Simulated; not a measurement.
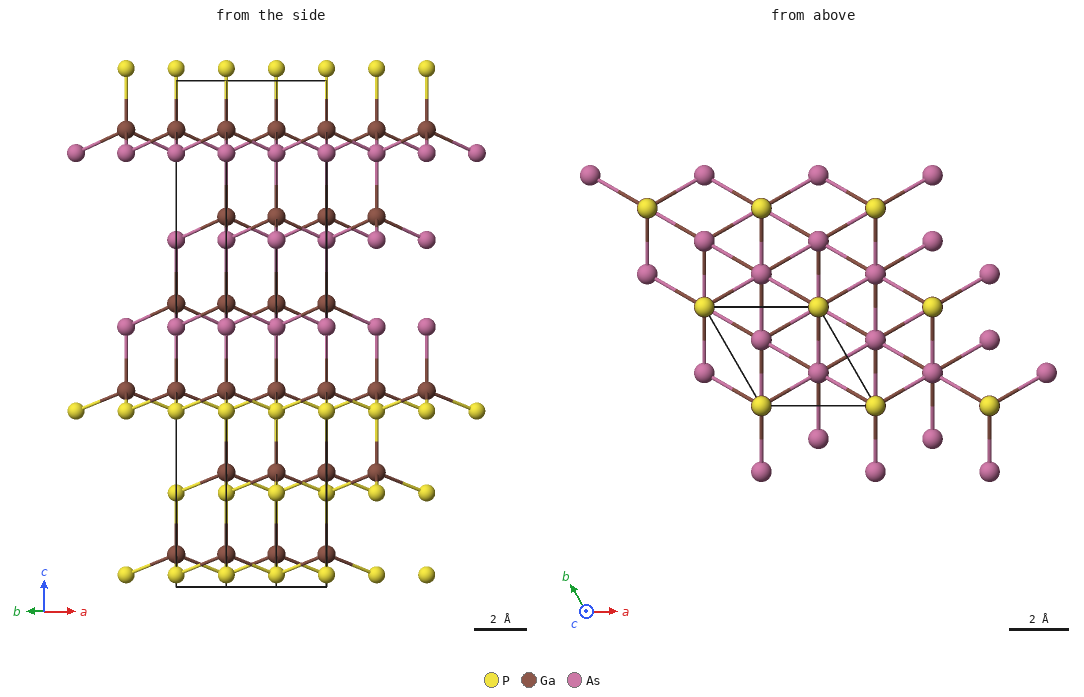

A ball-and-stick picture of a periodic stack of two materials, seen from the side and from above; the box is the simulation cell in a reduced setting, and 2×2 cells are drawn in the plane (a layer on the cell's face shows at both ends).

> Identify both sides of the interface and their planes.

GaP (1 1 1) (F-43m, 6 atoms) and GaAs (1 1 1) (F-43m, 6 atoms).

> Give the in-plane cell and the period of the stack.

The in-plane vectors are 3.89 and 3.89 Å long, those of GaP, to which GaAs is strained; the stack repeats after 19.7 Å.

The atoms and the stacking vector were relaxed with the program, DFT PBE, scalar-relativistic, plane waves, PAW, the in-plane cell held. The two parents, named as they started, are listed structures, not always the stable forms, and thin layers can change their stacking on relaxation.

Run time: the PBE cell relaxation behind this (12 atoms in its input) took 14 min (wall time) on one thread of Intel Xeon at 2.5 GHz (Skylake/Cascade Lake), with a peak memory of 1 GiB. The host was shared with other jobs. The program was a development build.
